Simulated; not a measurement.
Run report: HfS2, geometry relaxation (part 1 of 2)

System: HfS2 (P-3m1, 3 atoms in the cell).
Method: DFT PBE+D3(BJ), scalar-relativistic, plane waves, PAW, no spin polarisation.

The structure derives from a Materials Project entry. It belongs to a series of runs on one base structure; here: relaxed at -1 GPa. Figures and captions count atoms from 1; the log counts them from 0 in places.

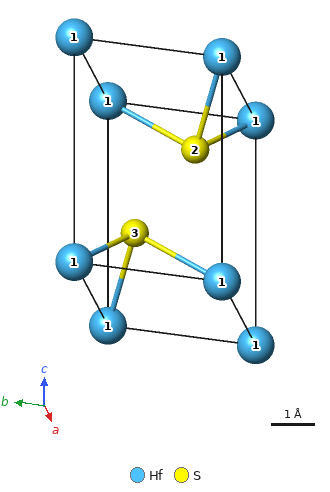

The input geometry (ball-and-stick view of the cell of the calculation, seen at an oblique angle; atoms are numbered from 1 in the order of the input). Near neighbours in the crystal (not all of them lie inside the picture): Hf has 6 S at 2.54 Å; S has 3 Hf at 2.54 Å.

Key numbers

```csv
quantity,value
outcome,converged
space group (tolerance 0.01 Å),P-3m1 (164)
electrons treated,38
free energy,−17531.1556 eV
Fermi energy,8.932 eV
gap on the k-point mesh,1.03 eV
pressure,−1.00 GPa
final volume,67.50 Å³
largest force (length of the vector) at the end,under 0.001 eV/Å
final cell,"a = 3.624 Å, b = 3.624 Å, c = 5.933 Å, α = 90.00°, β = 90.00°, γ = 120.00°"
hardware,"1 thread of AMD EPYC (Zen 3), 192 GiB of memory available, shared host"
wall time,86 s
peak memory,0.49 GiB
```

Remarks

Spin–orbit coupling is left out, which matters for Hf.

Input
```yaml
crystal:
  lattice:
    - [3.6055882677, 0.0, 0.0]
    - [-1.8027941338, 3.1225310354, 0.0]
    - [0.0, 0.0, 5.7689921125]
  atoms:
    - { symbol: Hf, position: [0.0, 0.0, 0.0] }
    - { symbol: S, position: [0.6666666667, 0.3333333333, 0.7475360122] }
    - { symbol: S, position: [0.3333333333, 0.6666666667, 0.2524639878] }
basis:
  ecutwfc: 420
kpoints:
  mp_grid: { grid: [12, 12, 6] }
hamiltonian:
  xc: pbe
  dispersion: d3bj
scf:
  occupations: { method: fixed }
output:
  forces: true
  stress: true
  eigenvalues: true
  write_density: true
  write_potential: true
  elf: true
  volumetric_format: npy
relax:
  adjacent_minimum: "off"
  f_tol: 0.001
  max_steps: 60
  cell: { stress_tol: 0.02, p_target: -1.0 }
```

Launched with:
```bash
dft run input.yaml --threads 1 --pin off --max-ram 3072MiB --backend cpu --events-out ev --progress --plain --runs-dir out
```

Log
```
Engine: dft, x86_64-unknown-linux-gnu
Pseudopotentials: kind: paw
Pseudopotential: Hf, paw, valence charge 26, recommended cutoff 420 eV (normal), Hf.paw
Pseudopotential: S, paw, valence charge 6, recommended cutoff 420 eV (normal), S.paw
Functional definition: PBE
  parameter kappa = 0.804
  parameter beta = 0.06672455060314922
  exchange = pbe_x(kappa = kappa, mu = beta*pi^2/3)
  correlation = pbe_c(beta = beta)
Crystal: 3 atoms, lattice volume = 64.951 Å³
Basis set: ecut = 420 eV, 1243 PW (Γ), exchange–correlation on 50×50×80 points (8 copies of the dense FFT grid, shifted against one another)
Bands: 23, of which v1, the nominal top of the filled ones, is band 19 counted from 1 (18 counted from 0)
Symmetry: 12 space group operations
Space group: P-3m1 (ITA 164), of the structure as read, at distance tolerance 4.0e-5 Å
k-points: 100 of 864
Non-local potential: Hf, projectors of the file, l = 0: 3, l = 1: 2, l = 2: 2, l = 3: 3
Non-local potential: S, projectors of the file, l = 0: 2, l = 1: 2, l = 2: 2
PAW form: soft (Blöchl's): semilocal exchange-correlation on the pseudo side does not see the compensation charge
PAW one-centre angular grid: Hf, 590 points (default); XC on 64 Gauss nodes
PAW one-centre angular grid: S, 110 points (default); XC on 64 Gauss nodes
Initial density: superposition of atomic densities (neutral atoms: chi_scale 0, normalization atom), corrected by the library's trained network
Initial wavefunctions: pseudopotential atomic-orbital guess
Functional: x = pbe(κ = 0.804, μ = 0.2195149727645171), c = pbe(β = 0.06672455060314922)
SCF iter   1: F=—  HF=-17531.164188 eV  |F-HF|=—  |Δ(HF+E_count)|=         —  Δρ=1.40e-3  dr2=5.38e-4  ethr=1.77e-3  ⟨swp⟩=4.9  Hψ=8658  notcnv=0  defer=190
preconditioner: auto → Resta (q_TF=auto, 2.495 Å⁻¹)  ε∞=5.6  [insulator: Δε(μ)=0.852 eV  Ē_g=11.754 eV  n_scr=22 (ndim 8)  ℏωp=25.2 eV  f_vac=0.046  ε∞_Penn≈5.6]
SCF iter   2: F=—  HF=-17531.163871 eV  |F-HF|=—  |Δ(HF+E_count)|=   3.17e-4  Δρ=8.45e-4  dr2=2.27e-4  ethr=1.41e-6  ⟨swp⟩=2.8  Hψ=5376  notcnv=0  defer=196
SCF iter   3: F=—  HF=-17531.164199 eV  |F-HF|=—  |Δ(HF+E_count)|=   3.28e-4  Δρ=1.93e-4  dr2=7.56e-5  ethr=5.98e-7  ⟨swp⟩=2.0  Hψ=3667  notcnv=0  defer=196
SCF iter   4: F=—  HF=-17531.164282 eV  |F-HF|=—  |Δ(HF+E_count)|=   8.33e-5  Δρ=9.00e-5  dr2=1.59e-5  ethr=1.99e-7  ⟨swp⟩=2.6  Hψ=3238  notcnv=0
SCF iter   5: F=—  HF=-17531.164286 eV  |F-HF|=—  |Δ(HF+E_count)|=   3.44e-6  Δρ=4.36e-5  dr2=1.85e-6  ethr=4.18e-8  ⟨swp⟩=2.4  Hψ=3648  notcnv=0
SCF iter   6: F=—  HF=-17531.164285 eV  |F-HF|=—  |Δ(HF+E_count)|=   5.66e-7  Δρ=1.79e-5  dr2=2.56e-7  ethr=4.86e-9  ⟨swp⟩=2.0  Hψ=4107  notcnv=0
SCF iter   7: F=-17531.164286 eV  HF=-17531.164286 eV  |F-HF|=4.00e-8  |Δ(HF+E_count)|=   3.77e-7  Δρ=6.86e-6  dr2=4.25e-8  ethr=2.63e-10  ⟨swp⟩=10.1  Hψ=17182  notcnv=0
SCF 1 converged in 7 iterations: F = -17531.164286 eV  dr2 = 4.25e-8
  greatest PAW one-centre occupation: 0.999 electrons in one spin orbital (limit 2), on the Hf atom at site 0 (counted from 0), in its partial waves of l = 0
relax step   1: F+E_penalty+E_count = -17531.16428567 eV  Δ(F+E_penalty+E_count) = +0.000e0 eV  max|allowed force component| = 8.889e-4 eV/Å  Δτ_max = 0.0000 Å  P = +0.001 GPa  Ω = 64.951 Å³  (7 SCF iters, dr2 threshold 1.00e-7 eV, accepted)
Crystal: 3 atoms, lattice volume = 68.140 Å³
Basis set: ecut = 420 eV, 1315 PW (Γ), exchange–correlation on 50×50×80 points (8 copies of the dense FFT grid, shifted against one another)
Initial density: handed on by an earlier stage of this run
Initial wavefunctions: those handed on with the density
iter 1 solved again at ethr=1.31e-4 eV; its pass at ethr=3.10e-3 eV (dr2=5.00e-2 eV) is discarded
SCF iter   1: F=—  HF=-17531.157746 eV  |F-HF|=—  |Δ(HF+E_count)|=         —  Δρ=4.51e-3  dr2=5.01e-2  ethr=1.31e-4  ⟨swp⟩=1.1  Hψ=11098  notcnv=0  defer=186
preconditioner: auto → Resta (q_TF=auto, 2.475 Å⁻¹)  ε∞=5.4  [insulator: Δε(μ)=1.156 eV  Ē_g=11.709 eV  n_scr=22 (ndim 8)  ℏωp=24.6 eV  f_vac=0.093  ε∞_Penn≈5.4]
SCF iter   2: F=—  HF=-17531.147677 eV  |F-HF|=—  |Δ(HF+E_count)|=   1.01e-2  Δρ=2.06e-3  dr2=7.42e-3  ethr=1.31e-4  ⟨swp⟩=2.0  Hψ=3031  notcnv=0  defer=176
SCF iter   3: F=—  HF=-17531.145968 eV  |F-HF|=—  |Δ(HF+E_count)|=   1.71e-3  Δρ=7.41e-4  dr2=9.96e-4  ethr=1.95e-5  ⟨swp⟩=3.0  Hψ=3989  notcnv=0  defer=187
SCF iter   4: F=—  HF=-17531.145936 eV  |F-HF|=—  |Δ(HF+E_count)|=   3.22e-5  Δρ=4.42e-4  dr2=1.76e-4  ethr=2.62e-6  ⟨swp⟩=2.0  Hψ=4296  notcnv=0  defer=196
SCF iter   5: F=—  HF=-17531.145886 eV  |F-HF|=—  |Δ(HF+E_count)|=   4.96e-5  Δρ=1.95e-4  dr2=3.12e-5  ethr=4.64e-7  ⟨swp⟩=2.0  Hψ=4083  notcnv=0  defer=89
SCF iter   6: F=—  HF=-17531.145926 eV  |F-HF|=—  |Δ(HF+E_count)|=   3.95e-5  Δρ=4.63e-5  dr2=1.61e-6  ethr=8.22e-8  ⟨swp⟩=2.0  Hψ=3426  notcnv=0  defer=137
SCF iter   7: F=-17531.145929 eV  HF=-17531.145929 eV  |F-HF|=1.39e-7  |Δ(HF+E_count)|=   3.31e-6  Δρ=7.27e-6  dr2=4.92e-8  ethr=7.89e-10  ⟨swp⟩=13.4  Hψ=21442  notcnv=0
SCF 2 converged in 7 iterations: F = -17531.145929 eV  dr2 = 4.92e-8
relax step   2: F+E_penalty+E_count = -17531.14592916 eV  Δ(F+E_penalty+E_count) = +1.836e-2 eV  max|allowed force component| = 1.520e-1 eV/Å  Δτ_max = 0.0610 Å  P = -0.997 GPa  Ω = 68.140 Å³  energy of the carried Pulay correction = -4.611e-4 eV  (7 SCF iters, dr2 threshold 3.00e-7 eV, accepted)
Crystal: 3 atoms, lattice volume = 67.423 Å³
iter 1 solved again at ethr=1.19e-5 eV; its pass at ethr=3.10e-3 eV (dr2=4.53e-3 eV) is discarded
SCF iter   1: F=—  HF=-17531.156312 eV  |F-HF|=—  |Δ(HF+E_count)|=         —  Δρ=1.43e-3  dr2=4.34e-3  ethr=1.19e-5  ⟨swp⟩=2.0  Hψ=10813  notcnv=0  defer=196
preconditioner: auto → Resta (q_TF=auto, 2.480 Å⁻¹)  ε∞=5.5  [insulator: Δε(μ)=0.992 eV  Ē_g=11.721 eV  n_scr=22 (ndim 8)  ℏωp=24.8 eV  f_vac=0.069  ε∞_Penn≈5.5]
SCF iter   2: F=—  HF=-17531.155492 eV  |F-HF|=—  |Δ(HF+E_count)|=   8.20e-4  Δρ=6.81e-4  dr2=5.99e-4  ethr=1.14e-5  ⟨swp⟩=2.0  Hψ=3043  notcnv=0  defer=185
SCF iter   3: F=—  HF=-17531.155381 eV  |F-HF|=—  |Δ(HF+E_count)|=   1.11e-4  Δρ=2.77e-4  dr2=1.00e-4  ethr=1.58e-6  ⟨swp⟩=2.0  Hψ=3753  notcnv=0  defer=158
SCF iter   4: F=—  HF=-17531.155409 eV  |F-HF|=—  |Δ(HF+E_count)|=   2.72e-5  Δρ=1.50e-4  dr2=2.16e-5  ethr=2.64e-7  ⟨swp⟩=2.0  Hψ=3828  notcnv=0  defer=68
SCF iter   5: F=—  HF=-17531.155406 eV  |F-HF|=—  |Δ(HF+E_count)|=   2.30e-6  Δρ=5.99e-5  dr2=2.69e-6  ethr=5.69e-8  ⟨swp⟩=2.0  Hψ=3775  notcnv=0  defer=81
SCF iter   6: F=-17531.155409 eV  HF=-17531.155409 eV  |F-HF|=1.35e-7  |Δ(HF+E_count)|=   2.62e-6  Δρ=1.66e-5  dr2=1.52e-7  ethr=7.89e-10  ⟨swp⟩=10.4  Hψ=21313  notcnv=0
SCF 3 converged in 6 iterations: F = -17531.155409 eV  dr2 = 1.52e-7
relax step   3: F+E_penalty+E_count = -17531.15540910 eV  Δ(F+E_penalty+E_count) = -9.480e-3 eV  max|allowed force component| = 3.901e-2 eV/Å  Δτ_max = 0.0232 Å  P = -1.285 GPa  Ω = 67.423 Å³  energy of the carried Pulay correction = -3.603e-4 eV  (6 SCF iters, dr2 threshold 3.00e-7 eV, accepted)
Crystal: 3 atoms, lattice volume = 67.390 Å³
Basis set: ecut = 420 eV, 1303 PW (Γ), exchange–correlation on 50×50×80 points (8 copies of the dense FFT grid, shifted against one another)
iter 1 solved again at ethr=4.18e-7 eV; its pass at ethr=3.10e-3 eV (dr2=1.59e-4 eV) is discarded
SCF iter   1: F=—  HF=-17531.155912 eV  |F-HF|=—  |Δ(HF+E_count)|=         —  Δρ=2.98e-4  dr2=1.47e-4  ethr=4.18e-7  ⟨swp⟩=2.2  Hψ=10616  notcnv=0  defer=196
preconditioner: auto → Resta (q_TF=auto, 2.480 Å⁻¹)  ε∞=5.5  [insulator: Δε(μ)=1.019 eV  Ē_g=11.725 eV  n_scr=22 (ndim 8)  ℏωp=24.8 eV  f_vac=0.074  ε∞_Penn≈5.5]
SCF iter   2: F=—  HF=-17531.155918 eV  |F-HF|=—  |Δ(HF+E_count)|=   6.62e-6  Δρ=1.15e-4  dr2=9.93e-6  ethr=3.86e-7  ⟨swp⟩=2.0  Hψ=2823  notcnv=0  defer=196
SCF iter   3: F=—  HF=-17531.155917 eV  |F-HF|=—  |Δ(HF+E_count)|=   9.01e-7  Δρ=5.43e-5  dr2=2.04e-6  ethr=2.61e-8  ⟨swp⟩=2.0  Hψ=3736  notcnv=0  defer=196
SCF iter   4: F=—  HF=-17531.155917 eV  |F-HF|=—  |Δ(HF+E_count)|=   8.22e-7  Δρ=2.92e-5  dr2=4.11e-7  ethr=5.38e-9  ⟨swp⟩=2.0  Hψ=3743  notcnv=0  defer=196
SCF iter   5: F=-17531.155917 eV  HF=-17531.155917 eV  |F-HF|=3.03e-8  |Δ(HF+E_count)|=   1.85e-7  Δρ=7.90e-6  dr2=3.53e-8  ethr=7.89e-10  ⟨swp⟩=12.2  Hψ=19989  notcnv=0
SCF 4 converged in 5 iterations: F = -17531.155917 eV  dr2 = 3.53e-8
  Residual-converged pass: ⟨swp⟩=1.0  Hψ=2700  notcnv=0  max |occ|·‖R‖ = 7.0e-9 eV (tolerance 1.0e-8 eV)  dr2=3.53e-8  dr2_onsite=2.46e-8  max |Δocc| = 0.0e0
relax step   4: F+E_penalty+E_count = -17531.15591674 eV  Δ(F+E_penalty+E_count) = -5.076e-4 eV  max|allowed force component| = 1.132e-3 eV/Å  Δτ_max = 0.0040 Å  P = -0.972 GPa  Ω = 67.390 Å³  energy of the carried Pulay correction = -3.560e-4 eV  (5 SCF iters, dr2 threshold 3.00e-7 eV, accepted)
Crystal: 3 atoms, lattice volume = 67.456 Å³
iter 1 solved again at ethr=3.80e-8 eV; its pass at ethr=3.10e-3 eV (dr2=1.45e-5 eV) is discarded
SCF iter   1: F=—  HF=-17531.155482 eV  |F-HF|=—  |Δ(HF+E_count)|=         —  Δρ=8.60e-5  dr2=1.36e-5  ethr=3.80e-8  ⟨swp⟩=2.0  Hψ=10491  notcnv=0  defer=134
preconditioner: auto → Resta (q_TF=auto, 2.479 Å⁻¹)  ε∞=5.5  [insulator: Δε(μ)=1.028 eV  Ē_g=11.725 eV  n_scr=22 (ndim 8)  ℏωp=24.8 eV  f_vac=0.075  ε∞_Penn≈5.5]
SCF iter   2: F=—  HF=-17531.155509 eV  |F-HF|=—  |Δ(HF+E_count)|=   2.74e-5  Δρ=4.35e-5  dr2=2.29e-6  ethr=3.58e-8  ⟨swp⟩=2.0  Hψ=2832  notcnv=0
SCF iter   3: F=—  HF=-17531.155507 eV  |F-HF|=—  |Δ(HF+E_count)|=   2.37e-6  Δρ=1.63e-5  dr2=3.89e-7  ethr=6.02e-9  ⟨swp⟩=2.0  Hψ=3789  notcnv=0
SCF iter   4: F=—  HF=-17531.155507 eV  |F-HF|=—  |Δ(HF+E_count)|=   1.55e-7  Δρ=8.91e-6  dr2=8.34e-8  ethr=1.02e-9  ⟨swp⟩=2.0  Hψ=4006  notcnv=0
SCF iter   5: F=—  HF=-17531.155507 eV  |F-HF|=—  |Δ(HF+E_count)|=   2.82e-8  Δρ=3.29e-6  dr2=9.81e-9  ethr=2.20e-10  ⟨swp⟩=2.0  Hψ=3268  notcnv=0
SCF iter   6: F=-17531.155507 eV  HF=-17531.155507 eV  |F-HF|=3.82e-10  |Δ(HF+E_count)|=   1.16e-8  Δρ=8.46e-7  dr2=5.32e-10  ethr=1.20e-11  ⟨swp⟩=8.9  Hψ=16046  notcnv=0
SCF 5 converged in 6 iterations: F = -17531.155507 eV  dr2 = 5.32e-10
relax step   5: F+E_penalty+E_count = -17531.15550687 eV  Δ(F+E_penalty+E_count) = +4.099e-4 eV  max|allowed force component| = 7.482e-4 eV/Å  Δτ_max = 0.0012 Å  P = -0.988 GPa  Ω = 67.456 Å³  energy of the carried Pulay correction = -3.655e-4 eV  (6 SCF iters, dr2 threshold 4.56e-9 eV, accepted)
Initial wavefunctions: pseudopotential atomic-orbital guess (no wavefunctions were taken with the density)
iter 1 solved again at ethr=2.88e-7 eV; its pass at ethr=3.10e-3 eV (dr2=1.09e-4 eV) is discarded
SCF iter   1: F=—  HF=-17531.155870 eV  |F-HF|=—  |Δ(HF+E_count)|=         —  Δρ=3.88e-5  dr2=1.33e-7  ethr=2.88e-7  ⟨swp⟩=3.0  Hψ=14879  notcnv=0  defer=197
preconditioner: auto → Resta (q_TF=auto, 2.479 Å⁻¹)  ε∞=5.5  [insulator: Δε(μ)=1.027 eV  Ē_g=11.725 eV  n_scr=22 (ndim 8)  ℏωp=24.8 eV  f_vac=0.075  ε∞_Penn≈5.5]
SCF iter   2: F=—  HF=-17531.155894 eV  |F-HF|=—  |Δ(HF+E_count)|=   2.43e-5  Δρ=2.48e-5  dr2=2.00e-7  ethr=3.50e-10  ⟨swp⟩=3.1  Hψ=5333  notcnv=0  defer=60
SCF iter   3: F=—  HF=-17531.155894 eV  |F-HF|=—  |Δ(HF+E_count)|=   4.79e-8  Δρ=1.38e-5  dr2=3.05e-8  ethr=3.50e-10  ⟨swp⟩=2.0  Hψ=4000  notcnv=0  defer=60
SCF iter   4: F=—  HF=-17531.155895 eV  |F-HF|=—  |Δ(HF+E_count)|=   6.86e-8  Δρ=3.03e-6  dr2=1.54e-9  ethr=8.02e-11  ⟨swp⟩=2.7  Hψ=4024  notcnv=0  defer=60
SCF iter   5: F=—  HF=-17531.155895 eV  |F-HF|=—  |Δ(HF+E_count)|=   3.25e-9  Δρ=4.83e-7  dr2=4.46e-11  ethr=4.05e-12  ⟨swp⟩=2.0  Hψ=4182  notcnv=0  defer=60
SCF iter   6: F=-17531.155895 eV  HF=-17531.155895 eV  |F-HF|=0.00e0  |Δ(HF+E_count)|=  8.73e-11  Δρ=8.43e-8  dr2=1.75e-12  ethr=1.00e-12  ⟨swp⟩=7.5  Hψ=13959  notcnv=0
SCF 6 converged in 6 iterations: F = -17531.155895 eV  dr2 = 1.75e-12
relax step   6: F+E_penalty+E_count = -17531.15589456 eV  Δ(F+E_penalty+E_count) = -3.877e-4 eV  max|allowed force component| = 5.711e-4 eV/Å  Δτ_max = 0.0000 Å  P = -0.987 GPa  Ω = 67.456 Å³  stress off target by 2.17e-2 GPa  SCF on the basis re-selected at this cell (its energy is not comparable with the rows above)  (6 SCF iters)
basis re-selected at this cell: Δ(F+E_penalty+E_count) = -3.877e-4 eV, ΔP = +0.002 GPa vs the last step (what re-selecting the basis moved, of the pressure what is left beyond the Pulay correction that the steps carried, after the strain that the cell walked since its last selection, with what the two solves' SCF thresholds leave and, on support functions, any second-order correction that the steps lacked; it is no measure of the basis error at this ecutwfc). This SCF's stress stands 2.17e-2 GPa from its target on what of the cell is left free (relax.cell.stress_tol is 2.00e-2 GPa) and its largest allowed force component is 5.71e-4 eV/Å (relax.f_tol is 1.00e-3 eV/Å): not within both, so this SCF does not close the relaxation
Crystal: 3 atoms, lattice volume = 67.501 Å³
iter 1 solved again at ethr=1.73e-8 eV; its pass at ethr=3.10e-3 eV (dr2=6.57e-6 eV) is discarded
SCF iter   1: F=—  HF=-17531.155586 eV  |F-HF|=—  |Δ(HF+E_count)|=         —  Δρ=5.83e-5  dr2=6.18e-6  ethr=1.73e-8  ⟨swp⟩=2.0  Hψ=10491  notcnv=0  defer=2
preconditioner: auto → Resta (q_TF=auto, 2.479 Å⁻¹)  ε∞=5.5  [insulator: Δε(μ)=1.031 eV  Ē_g=11.725 eV  n_scr=22 (ndim 8)  ℏωp=24.8 eV  f_vac=0.075  ε∞_Penn≈5.5]
SCF iter   2: F=—  HF=-17531.155609 eV  |F-HF|=—  |Δ(HF+E_count)|=   2.32e-5  Δρ=2.98e-5  dr2=1.09e-6  ethr=1.63e-8  ⟨swp⟩=2.0  Hψ=2831  notcnv=0
SCF iter   3: F=—  HF=-17531.155608 eV  |F-HF|=—  |Δ(HF+E_count)|=   1.16e-6  Δρ=9.59e-6  dr2=1.49e-7  ethr=2.88e-9  ⟨swp⟩=2.0  Hψ=3765  notcnv=0
SCF iter   4: F=—  HF=-17531.155608 eV  |F-HF|=—  |Δ(HF+E_count)|=   2.44e-8  Δρ=5.51e-6  dr2=2.86e-8  ethr=3.91e-10  ⟨swp⟩=2.0  Hψ=4135  notcnv=0
SCF iter   5: F=—  HF=-17531.155608 eV  |F-HF|=—  |Δ(HF+E_count)|=   5.64e-9  Δρ=2.36e-6  dr2=4.98e-9  ethr=7.53e-11  ⟨swp⟩=2.0  Hψ=3778  notcnv=0
SCF iter   6: F=-17531.155608 eV  HF=-17531.155608 eV  |F-HF|=4.22e-10  |Δ(HF+E_count)|=   6.41e-9  Δρ=6.00e-7  dr2=2.75e-10  ethr=3.10e-12  ⟨swp⟩=8.3  Hψ=14490  notcnv=0
SCF 7 converged in 6 iterations: F = -17531.155608 eV  dr2 = 2.75e-10
relax step   7: F+E_penalty+E_count = -17531.15560809 eV  Δ(F+E_penalty+E_count) = +2.865e-4 eV  max|allowed force component| = 9.827e-5 eV/Å  Δτ_max = 0.0008 Å  P = -0.999 GPa  Ω = 67.501 Å³  energy of the carried Pulay correction = -6.369e-6 eV  (6 SCF iters, dr2 threshold 1.18e-9 eV, accepted)
iter 1 solved again at ethr=2.88e-7 eV; its pass at ethr=3.10e-3 eV (dr2=1.10e-4 eV) is discarded
SCF iter   1: F=—  HF=-17531.155593 eV  |F-HF|=—  |Δ(HF+E_count)|=         —  Δρ=1.95e-6  dr2=2.51e-9  ethr=2.88e-7  ⟨swp⟩=3.0  Hψ=14881  notcnv=0  defer=197
eigensolver tolerance schedule: the retry pair's looser diagonalisation over-reported the residual by 43703.76 of it (diagonalisation noise at an unbounded share of the residual, at the tolerance the schedule requests for it); recorded, not acted on — ethr = c·dr2/N_el stays at c = 1.0e-1
preconditioner: auto → Resta (q_TF=auto, 2.479 Å⁻¹)  ε∞=5.5  [insulator: Δε(μ)=1.030 eV  Ē_g=11.726 eV  n_scr=22 (ndim 8)  ℏωp=24.8 eV  f_vac=0.075  ε∞_Penn≈5.5]
SCF iter   2: F=—  HF=-17531.155616 eV  |F-HF|=—  |Δ(HF+E_count)|=   2.26e-5  Δρ=9.49e-7  dr2=3.37e-10  ethr=6.60e-12  ⟨swp⟩=3.8  Hψ=6315  notcnv=0  defer=61
SCF iter   3: F=—  HF=-17531.155616 eV  |F-HF|=—  |Δ(HF+E_count)|=  5.31e-10  Δρ=6.17e-7  dr2=1.30e-10  ethr=1.00e-12  ⟨swp⟩=2.0  Hψ=2506  notcnv=0  defer=61
SCF iter   4: F=—  HF=-17531.155616 eV  |F-HF|=—  |Δ(HF+E_count)|=  4.73e-10  Δρ=1.58e-7  dr2=1.39e-11  ethr=1.00e-12  ⟨swp⟩=2.0  Hψ=3731  notcnv=0  defer=61
SCF iter   5: F=-17531.155616 eV  HF=-17531.155616 eV  |F-HF|=0.00e0  |Δ(HF+E_count)|=  1.09e-11  Δρ=6.85e-8  dr2=3.86e-12  ethr=1.00e-12  ⟨swp⟩=8.7  Hψ=12436  notcnv=0
SCF 8 converged in 5 iterations: F = -17531.155616 eV  dr2 = 3.86e-12
relax step   8: F+E_penalty+E_count = -17531.15561573 eV  Δ(F+E_penalty+E_count) = -7.642e-6 eV  max|allowed force component| = 1.034e-4 eV/Å  Δτ_max = 0.0000 Å  P = -0.999 GPa  Ω = 67.501 Å³  stress off target by 2.27e-3 GPa  SCF on the basis re-selected at this cell (its energy is not comparable with the rows above)  (5 SCF iters)
```
